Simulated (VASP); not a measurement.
**Geometry relaxation, with input and output: WTe$_{2}$**

System: WTe$_{2}$ (12 atoms in the cell).
Method: Kohn-Sham DFT of a periodic cell, BLYP with D3, VASP PAW PBE potentials, recommended (VASP 6.6.1).

The structure derives from an entry of the Crystallography Open Database. The run did not end well.

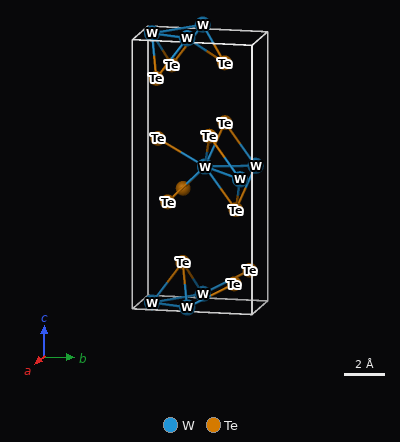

Fig. 1: The starting structure (ball-and-stick view of the cell of the calculation, seen slightly off an axis). Near neighbours in the crystal (not all of them lie inside the picture): W has 6 Te at 2.71 to 2.82 Å and 2 W at 2.86 Å; Te has 3 W at 2.71 to 2.82 Å.

INCAR
```
SYSTEM = Te2W
PREC     = Accurate       ! precision mode
ENCUT    = 600            ! plane-wave cutoff, eV
EDIFF    = 1E-6           ! SCF threshold, eV
ISMEAR   = -1             ! smearing method
SIGMA    = 0.05           ! smearing width, eV
LREAL    = .FALSE.        ! projectors in reciprocal space
LASPH    = .TRUE.         ! aspherical terms in the spheres
NELM     = 80             ! most SCF steps
ALGO     = Fast           ! electronic algorithm
ISIF     = 3              ! what is computed and relaxed
LWAVE    = .FALSE.        ! write WAVECAR
LCHARG   = .FALSE.        ! write CHGCAR
GGA      = B5             ! functional
ALDAX    = 1.0          
AGGAX    = 1.0          
AGGAC    = 1.0          
ALDAC    = 0.0          
IVDW     = 11             ! dispersion correction
VDW_S6   = 1.0          
VDW_S8   = 1.682        
VDW_SR   = 1.094        
VDW_SR8  = 1.0          
IBRION   = 2              ! ionic algorithm
NSW      = 60             ! ionic steps
EDIFFG   = -0.01          ! ionic threshold
```

KPOINTS
```
Automatic mesh
0
G
  8 5 2
  0 0 0
```

POSCAR
```
Te2W
1.0
    3.4960000000      0.0000000000      0.0000000000
    0.0000000000      6.2820000000      0.0000000000
    0.0000000000      0.0000000000     14.0700000000
W Te
4 8
Direct
    0.0000000000      0.9005000000      0.5000000000
    0.5000000000      0.0995000000      0.0000000000
    0.5000000000      0.5414000000      0.5149000000
    0.0000000000      0.4586000000      0.0149000000
    0.5000000000      0.8002000000      0.3600000000
    0.0000000000      0.1998000000      0.8600000000
    0.0000000000      0.8517000000      0.1107000000
    0.5000000000      0.1483000000      0.6107000000
    0.5000000000      0.3559000000      0.1551000000
    0.0000000000      0.6441000000      0.6551000000
    0.0000000000      0.2941000000      0.4035000000
    0.5000000000      0.7059000000      0.9035000000
```

Machine: 1 thread of Intel Xeon @ 2.50GHz (Skylake/Cascade Lake), 192 GiB of memory available, shared host.

Command:
```bash
cat potpaw_PBE.64/W_sv/POTCAR potpaw_PBE.64/Te/POTCAR > POTCAR
mpirun -np 1 vasp_std > vasp.out
```

OSZICAR
```
N       E                     dE             d eps       ncg     rms          rms(c)
DAV:   1     0.111581238246E+04    0.11158E+04   -0.56246E+04  4192   0.173E+03
DAV:   2     0.138238188855E+02   -0.11020E+04   -0.10788E+04  4406   0.423E+02
DAV:   3    -0.644797374798E+02   -0.78304E+02   -0.76398E+02  4424   0.102E+02
DAV:   4    -0.678346611957E+02   -0.33549E+01   -0.33214E+01  4600   0.196E+01
DAV:   5    -0.679543038687E+02   -0.11964E+00   -0.11943E+00  5186   0.384E+00    0.381E+01
RMM:   6    -0.659061269475E+02    0.20482E+01   -0.77080E+00  4048   0.101E+01    0.161E+01
RMM:   7    -0.654593577437E+02    0.44677E+00   -0.23579E+00  3961   0.478E+00    0.463E+00
RMM:   8    -0.654812852121E+02   -0.21927E-01   -0.90760E-01  4435   0.291E+00    0.162E+00
RMM:   9    -0.654732805206E+02    0.80047E-02   -0.14998E-01  3880   0.154E+00    0.528E-01
RMM:  10    -0.654776090101E+02   -0.43285E-02   -0.48498E-02  4928   0.658E-01    0.206E-01
RMM:  11    -0.654780179988E+02   -0.40899E-03   -0.97429E-03  4929   0.326E-01    0.191E-01
RMM:  12    -0.654781488593E+02   -0.13086E-03   -0.24170E-03  4595   0.171E-01    0.107E-01
RMM:  13    -0.654781218591E+02    0.27000E-04   -0.90265E-04  3985   0.115E-01    0.498E-02
RMM:  14    -0.654781430144E+02   -0.21155E-04   -0.31044E-04  5575   0.561E-02    0.293E-02
```

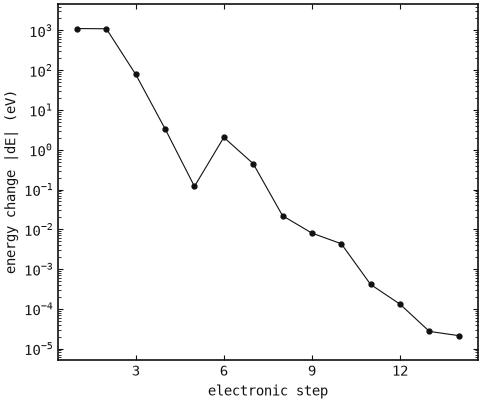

Fig. 2: Convergence of the self-consistent field: energy change |dE| against the electronic step. It takes 14 electronic steps. The density is held fixed in the first few steps, and dE rises again when its update begins.

Parts of OUTCAR
```
SYSTEM = Te2W
   PREC = Accurate
   ENCUT = 600
   EDIFF = 1E-6
   ISMEAR = -1
   LREAL = .FALSE.
   LASPH = .TRUE.
   NELM = 80
   ISIF = 3
   GGA = B5
   IVDW = 11
   VDW_S6 = 1.0
   VDW_S8 = 1.682
   VDW_SR = 1.094
   VDW_SR8 = 1.0
   IBRION = 2
   NSW = 60
   EDIFFG = -0.01
     VDW_S6 = 1
     VDW_S8 = 1.682
     VDW_SR = 1.094
     VDW_SR8 = 1
 IVDW          = 11
 VDW_S6        =  1.00000000  s6, scaling of the dipole-dipole dispersion
 VDW_S8        =  1.68200000  s8, scaling of the dipole-quadrupole dispersion
 VDW_RADIUS    = 50.20216178  two-body interaction cutoff (in Angstroms)
 VDW_CNRADIUS  = 21.16708996  CN, coordination number cutoff (in Angstroms)

 ion  position               nearest neighbor table
   1  0.000  0.901  0.500-   5 2.71   5 2.71  10 2.71   8 2.81   8 2.81  11 2.82   3 2.86   3 2.86

   2  0.500  0.099  0.000-   6 2.71   6 2.71   9 2.71   7 2.81   7 2.81  12 2.82   4 2.86   4 2.86

   3  0.500  0.541  0.515-  10 2.71  10 2.71   5 2.72   8 2.81  11 2.82  11 2.82   1 2.86   1 2.86

   4  0.000  0.459  0.015-   9 2.71   9 2.71   6 2.72   7 2.81  12 2.82  12 2.82   2 2.86   2 2.86

   5  0.500  0.800  0.360-   1 2.71   1 2.71   3 2.72  11 3.61  11 3.61  11 3.68  11 3.68
   6  0.000  0.200  0.860-   2 2.71   2 2.71   4 2.72  12 3.61  12 3.61  12 3.68  12 3.68
   7  0.000  0.852  0.111-   2 2.81   2 2.81   4 2.81  12 3.52  12 3.52   9 3.63   9 3.63   9 3.67
                             9 3.67
   8  0.500  0.148  0.611-   1 2.81   1 2.81   3 2.81  11 3.52  11 3.52  10 3.63  10 3.63  10 3.67
                            10 3.67
   9  0.500  0.356  0.155-   2 2.71   4 2.71   4 2.71   7 3.63   7 3.63   7 3.67   7 3.67
  10  0.000  0.644  0.655-   1 2.71   3 2.71   3 2.71   8 3.63   8 3.63   8 3.67   8 3.67
  11  0.000  0.294  0.404-   3 2.82   3 2.82   1 2.82   8 3.52   8 3.52   5 3.61   5 3.61   5 3.68
                             5 3.68
  12  0.500  0.706  0.904-   4 2.82   4 2.82   2 2.82   7 3.52   7 3.52   6 3.61   6 3.61   6 3.68
                             6 3.68

  LATTYP: Found a simple orthorhombic cell.
 ALAT       =     3.4960000000
 B/A-ratio  =     1.7969107551
 C/A-ratio  =     4.0245995423

  Lattice vectors:

 A1 = (   3.4960000000,   0.0000000000,   0.0000000000)
 A2 = (   0.0000000000,   6.2820000000,   0.0000000000)
 A3 = (   0.0000000000,   0.0000000000,  14.0700000000)

Analysis of symmetry for initial positions (statically):
=====================================================================
 Subroutine PRICEL returns:
 Original cell was already a primitive cell.

 Routine SETGRP: Setting up the symmetry group for a
 simple orthorhombic supercell.

 Subroutine GETGRP returns: Found  4 space group operations
 (whereof  2 operations were pure point group operations)
 out of a pool of  8 trial point group operations.

The static configuration has the point symmetry C_1h.
 The point group associated with its full space group is C_2v.

Analysis of symmetry for dynamics (positions and initial velocities):
=====================================================================
 Subroutine PRICEL returns:
 Original cell was already a primitive cell.

 Routine SETGRP: Setting up the symmetry group for a
 simple orthorhombic supercell.

 Subroutine GETGRP returns: Found  4 space group operations
 (whereof  2 operations were pure point group operations)
 out of a pool of  8 trial point group operations.

The dynamic configuration has the point symmetry C_1h.
 The point group associated with its full space group is C_2v.

 Subroutine INISYM returns: Found  4 space group operations
 (whereof  2 operations are pure point group operations),
 and found     1 'primitive' translations

----------------------------------------------------------------------------------------

                                     Primitive cell

  volume of cell :     309.0035

  direct lattice vectors                    reciprocal lattice vectors
     3.496000000  0.000000000  0.000000000     0.286041190  0.000000000  0.000000000
     0.000000000  6.282000000  0.000000000     0.000000000  0.159184973  0.000000000
     0.000000000  0.000000000 14.070000000     0.000000000  0.000000000  0.071073205

  length of vectors
     3.496000000  6.282000000 14.070000000     0.286041190  0.159184973  0.071073205

  position of ions in fractional coordinates (direct lattice)
     0.000000000  0.900500000  0.500000000
     0.500000000  0.099500000  0.000000000
     0.500000000  0.541400000  0.514900000
     0.000000000  0.458600000  0.014900000
     0.500000000  0.800200000  0.360000000
     0.000000000  0.199800000  0.860000000
     0.000000000  0.851700000  0.110700000
     0.500000000  0.148300000  0.610700000
     0.500000000  0.355900000  0.155100000
     0.000000000  0.644100000  0.655100000
     0.000000000  0.294100000  0.403500000
     0.500000000  0.705900000  0.903500000

  ion indices of the primitive-cell ions
   primitive index   ion index
                 1           1
                 2           2
                 3           3
                 4           4
                 5           5
                 6           6
                 7           7
                 8           8
                 9           9
                10          10
                11          11
                12          12

----------------------------------------------------------------------------------------

 KPOINTS: Automatic mesh

Automatic generation of k-mesh.
 Grid dimensions read from file:
 generate k-points for:    8    5    2

 Generating k-lattice:

  Cartesian coordinates                     Fractional coordinates (reciprocal lattice)
     0.035755149  0.000000000  0.000000000     0.125000000  0.000000000  0.000000000
     0.000000000  0.031836995  0.000000000     0.000000000  0.200000000  0.000000000
     0.000000000  0.000000000  0.035536603     0.000000000  0.000000000  0.500000000

  Length of vectors
     0.035755149  0.031836995  0.035536603

  Shift w.r.t. Gamma in fractional coordinates (k-lattice)
     0.000000000  0.000000000  0.000000000

 Subroutine IBZKPT returns following result:
 ===========================================

 Found     30 irreducible k-points:

 Following reciprocal coordinates:
            Coordinates               Weight
  0.000000  0.000000  0.000000      1.000000
  0.125000  0.000000  0.000000      2.000000
  0.250000  0.000000  0.000000      2.000000
  0.375000  0.000000  0.000000      2.000000
  0.500000  0.000000  0.000000      1.000000
  0.000000  0.200000  0.000000      2.000000
  0.125000  0.200000  0.000000      4.000000
  0.250000  0.200000  0.000000      4.000000
  0.375000  0.200000  0.000000      4.000000
  0.500000  0.200000  0.000000      2.000000
  0.000000  0.400000  0.000000      2.000000
  0.125000  0.400000  0.000000      4.000000
  0.250000  0.400000  0.000000      4.000000
  0.375000  0.400000  0.000000      4.000000
  0.500000  0.400000  0.000000      2.000000
  0.000000  0.000000  0.500000      1.000000
  0.125000  0.000000  0.500000      2.000000
  0.250000  0.000000  0.500000      2.000000
  0.375000  0.000000  0.500000      2.000000
  0.500000  0.000000  0.500000      1.000000
  0.000000  0.200000  0.500000      2.000000
  0.125000  0.200000  0.500000      4.000000
  0.250000  0.200000  0.500000      4.000000
  0.375000  0.200000  0.500000      4.000000
 [... further k-points ...]
   k-points           NKPTS =     30   k-points in BZ     NKDIM =     30   number of bands    NBANDS=     62
   number of dos      NEDOS =    301   number of ions     NIONS =     12
   total plane-waves  NPLWV = 156800
   dimension x,y,z NGX =    28 NGY =   50 NGZ =  112
   dimension x,y,z NGXF=    56 NGYF=  100 NGZF=  224
   ions per type =               4   8
   NGX,Y,Z   is equivalent  to a cutoff of  13.31, 13.23, 13.23 a.u.
   NGXF,Y,Z  is equivalent  to a cutoff of  26.63, 26.46, 26.47 a.u.
 SYSTEM =  Te2W
   PREC   = accura    normal or accurate (medium, high low for compatibility)
   ISTART =      0    job   : 0-new  1-cont  2-samecut
   ICHARG =      2    charge: 1-file 2-atom 10-const
   ISPIN  =      1    spin polarized calculation?
   LNONCOLLINEAR =      F non collinear calculations
   LSORBIT =      F    spin-orbit coupling
   LASPH  =      T    aspherical Exc in radial PAW
   ENCUT  =  600.0 eV  44.10 Ry    6.64 a.u.   6.98 12.55 28.10*2*pi/ulx,y,z
   NELM   =     80;   NELMIN=  2; NELMDL= -5     # of ELM steps
   EDIFF  = 0.1E-05   stopping-criterion for ELM
   LREAL  =      F    real-space projection
   EDIFFG = -.1E-01   stopping-criterion for IOM
   NSW    =     60    number of steps for IOM
   IBRION =      2    ionic relax: 0-MD 1-quasi-New 2-CG
   NFREE  =      1    steps in history (QN), initial steepest desc. (CG)
   ISIF   =      3    stress and relaxation
   ISYM   =      2    0-nonsym 1-usesym 2-fastsym
   POTIM  = 0.5000    time-step for ionic-motion
   TEBEG  =    0.0;   TEEND  =   0.0 temperature during run
   PSTRESS=    0.0 pullay stress
   NELECT =     104.0000    total number of electrons
   NUPDOWN=      -1.0000    fix difference up-down
   EMIN   =  10.00;   EMAX   =-10.00  energy-range for DOS
   EFERMI =   0.00;   METHOD = LEGACY
   ISMEAR =    -1;   SIGMA  =   0.05  broadening in eV -4-tet -1-fermi 0-gaus
   EFERMI_NEDOS =   21; number of points for ismear=-14 and -15
   IALGO  =     68    algorithm
   IMIX   =      4    mixing-type and parameters
     AMIX     =   0.40;   BMIX     =  1.00
     AMIX_MAG =   1.60;   BMIX_MAG =  1.00
  volume/ion in A,a.u.               =      25.75       173.77
  Fermi-wavevector in a.u.,A,eV,Ry     =   1.138758  2.151941 17.643626  1.296770
  Thomas-Fermi vector in A             =   2.275462
   LORBIT       =      0    0 simple, 1 ext, 2 COOP (PROOUT), +10 PAW based schemes
   GGA     = B5    functional components
   LHFCALC =     F    Hartree Fock is set to
   AEXX    =    0.0000 exact exchange contribution
   IVDW    =    11    specifies the selected vdW correction
   LEPSILON=     F    determine dielectric tensor
   LRPA    =     F    only Hartree local field effects (RPA)
 conjugate gradient relaxation of ions
 non-spin polarized calculation
 RMM-DIIS sequential band-by-band and
  energy-cutoff  :      600.00
  volume of cell :      309.00
 maximum number of plane-waves:     10356
 NGX is ok and might be reduce to    28
   NGX = 13   NGY = 25   NGZ = 57

 number of electron     103.9999989 magnetization

 Free energy of the ion-electron system (eV)
  ---------------------------------------------------
  ext. energy  EPLUGINS =         0.00000000
  ---------------------------------------------------
  free energy    TOTEN  =       -65.47814301 eV

  energy without entropy =      -65.45828258  energy(sigma->0) =      -65.46821280
```

Outcome

- outcome: stopped at the time limit
- space group (tolerance 0.01 Å): Pmn2₁ (31)
- wall time: 26 min

What went wrong

The run was cut off by its time limit, so the output is incomplete.
